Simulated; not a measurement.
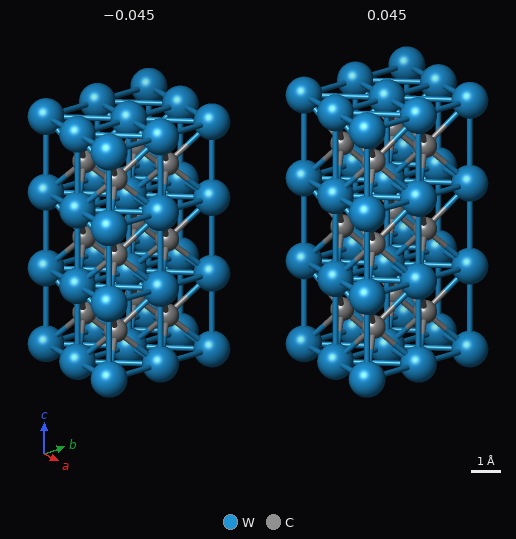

A crystal of WC (set up in P-6m2), under strain along c alone (the other axes held, atoms fixed by symmetry), with energies (extrapolated to zero smearing) counted from the relaxed crystal, which is the row at zero. The picture shows the first and the last member. A ball-and-stick model of the cell of the calculation, repeated 2 × 2 × 3 with one cell outlined, seen slightly off an axis.

Computed with an electronic-structure code: DFT r2SCAN, scalar-relativistic, plane waves, PAW. (plane-wave cutoff 500 eV; k-point mesh 24 × 24 × 18; occupations gaussian; smearing width 0.1 eV; no spin polarisation)

| strain | energy (meV/atom) | a (Å) | c (Å) |
| --- | --- | --- | --- |
| −0.045 | 71.50 | 2.912 | 2.709 |
| −0.03 | 30.50 | 2.912 | 2.751 |
| −0.015 | 7.26 | 2.912 | 2.794 |
| 0.0 | 0.00 | 2.912 | 2.836 |
| 0.015 | 7.14 | 2.912 | 2.879 |
| 0.03 | ? | ? | ? |
| 0.045 | 59.97 | 2.912 | 2.964 |

### Estimate the missing row from the others, and compare with the calculation.

A parabola through three neighbouring rows (0.0, 0.015, 0.045) gives, with Lagrange weights, (−0.3333)(0.00) + (1.0000)(7.14) + (0.3333)(59.97) = 27.13 meV/atom. The calculation gives 27.52 meV/atom (a = 2.912 Å, c = 2.921 Å). The estimate is 0.39 meV/atom too low. From the first member to the last: W–W 2.709 → 2.964 Å, C–W 2.159 → 2.241 Å.

The whole series:

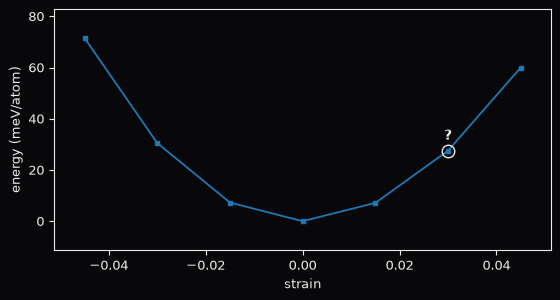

Whether another phase lies lower wasn't checked.

Run times: 7 of the runs behind this (r2SCAN single point; inputs of 2 atoms) needed 52 to 85 s of wall time each (median 57 s), on one thread of Intel Xeon at 2.5 GHz (Skylake/Cascade Lake). Launch command: `dft run input.yaml --threads 1 --pin off --max-ram 2560MiB --backend cpu --events-out ev --progress --plain --runs-dir out`. The hosts were shared with other jobs. The program was a development build.
